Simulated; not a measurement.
The compound is Bi2PbSe4 (space group R-3m, No. 166), taken as the input geometry of an electronic-structure calculation (not necessarily at equilibrium).

```xyz
21
Lattice="4.2404 0.0000 0.0000 -2.1202 3.6723 0.0000 0.0000 0.0000 42.3384" Properties=species:S:1:pos:R:3 pbc="T T T"
Bi    2.1202    1.2241   38.5369
Bi    2.1202    1.2241   32.0271
Pb    0.0000    0.0000    0.0000
Se    0.0000    0.0000   37.0134
Se    0.0000    0.0000   30.0913
Se    0.0000    2.4482   40.4727
Se    0.0000    2.4482   33.5506
Bi    0.0000    2.4482   10.3113
Bi    0.0000    2.4482    3.8015
Pb    2.1202    1.2241   14.1128
Se    2.1202    1.2241    8.7878
Se    2.1202    1.2241    1.8657
Se    0.0000    0.0000   12.2471
Se    0.0000    0.0000    5.3250
Bi    0.0000    0.0000   24.4241
Bi    0.0000    0.0000   17.9143
Pb    0.0000    2.4482   28.2256
Se    0.0000    2.4482   22.9006
Se    0.0000    2.4482   15.9785
Se    2.1202    1.2241   26.3599
Se    2.1202    1.2241   19.4378
```

Describe the stacking along c, with columns A (0, 0), B (1/3, 2/3), C (2/3, 1/3) of the hexagonal mesh.

Pb(A) – Se(C) – Bi(B) – Se(A) – Se(C) – Bi(B) – Se(A) – Pb(C) – Se(B) – Bi(A) – Se(C) – Se(B) – Bi(A) – Se(C) – Pb(B) – Se(A) – Bi(C) – Se(B) – Se(A) – Bi(C) – Se(B) (21 layers in 42.34 Å).

Se layers alone: CACABCBCABAB, a mixed type, (cchh) in Jagodzinski's notation.

Bi: six octahedral sites; Pb: three octahedral sites (per hexagonal cell). Three of the twelve gaps between Se layers are empty, 3.46 Å wide.

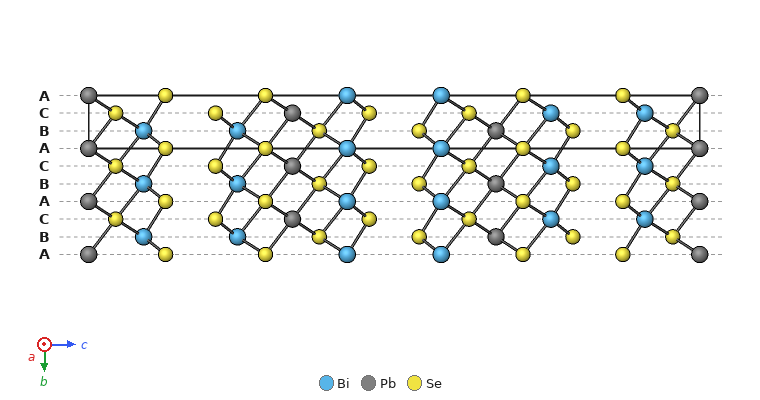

The picture looks along a close-packed row of the hexagonal mesh; c points to the right. The dashed lines mark the three columns A (0, 0), B (1/3, 2/3) and C (2/3, 1/3). The sequence starts with the first layer at or above the cell's origin.

Timing: the PBE single point behind this (7 atoms in its input) took 12 s on 2 threads of Arm Neoverse V1, with a peak memory of 0.71 GiB. Launch command: `dft run input.yaml --threads 2 --pin off --max-ram 5120MiB --backend cpu --events-out ev --progress --plain --runs-dir out`. The host was shared, so the time is rough. The program was a development build.
